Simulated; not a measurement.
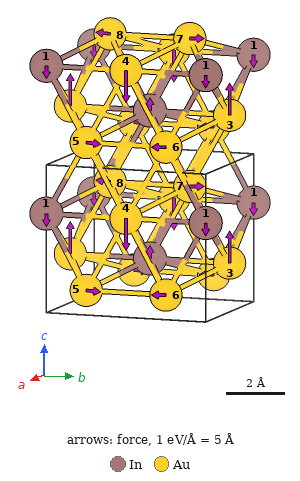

Starting geometry of a crystal of InAu3 (built on the database_59 type) (coarse preliminary run) with the computed forces as purple arrows. The picture is a ball-and-stick view of the cell of the calculation, repeated 1 × 1 × 2 with one cell outlined, seen slightly off an axis.

Case: structure reported for this formula (Pmmn, No. 59).

Method: DFT PBE, scalar-relativistic, plane waves, PAW. Settings: plane-wave cutoff 420 eV; k-point mesh 4 × 4 × 4; occupations gaussian; smearing width 0.1 eV; no spin polarisation; cell and atoms relaxed; force threshold 0.04 eV/Å; at most 70 steps.

Is this structure relaxed? If not, where do the atoms go?

It isn't relaxed: the largest force vector, on Au atoms, is 0.23 eV/Å. The final displacements follow the starting forces only in part (cosine between the two patterns 0.85). The largest moves relative to the cell, 0.046 Å, are those of Au atoms. Largest moves by element: Au 0.046 Å, In 0.014 Å. The drawn cell changes as follows: a 4.746 → 4.820 Å (+1.6 %), b 5.864 → 5.900 Å (+0.6 %), c 5.168 → 5.332 Å (+3.2 %); the volume changes by +5.4 %. Among the contacts that change: Au–Au 2.957 → 3.048 Å, Au–In 2.984 → 3.074 Å, Au–In 2.957 → 3.032 Å, Au–Au 2.914 → 2.983 Å. The space group stays Pmmn (No. 59). After 2 accepted moves (4 points after the start) the energy has fallen by 23.7 meV per atom. The largest force component goes from 0.23 to 0.032 eV/Å. Pressure: 6.93 GPa at the start and −0.05 GPa at the end. The line search rejected the trial step at point 1 of the run, counted from 0. The SCF was repeated once at an unchanged geometry on a basis and grid sized afresh for the cell, which shifted the energy by 0.3 meV per atom at most.

Time and hardware: the PBE cell relaxation behind this (8 atoms in its input) took 1.9 min (wall time) on one thread of Arm Neoverse V2, with a peak memory of 0.55 GiB. Launch command: `dft run input.yaml --threads 1 --pin off --max-ram 2560MiB --backend cpu --events-out ev --progress --plain --runs-dir out`. The host was shared, so the time is rough. The program was a development build.
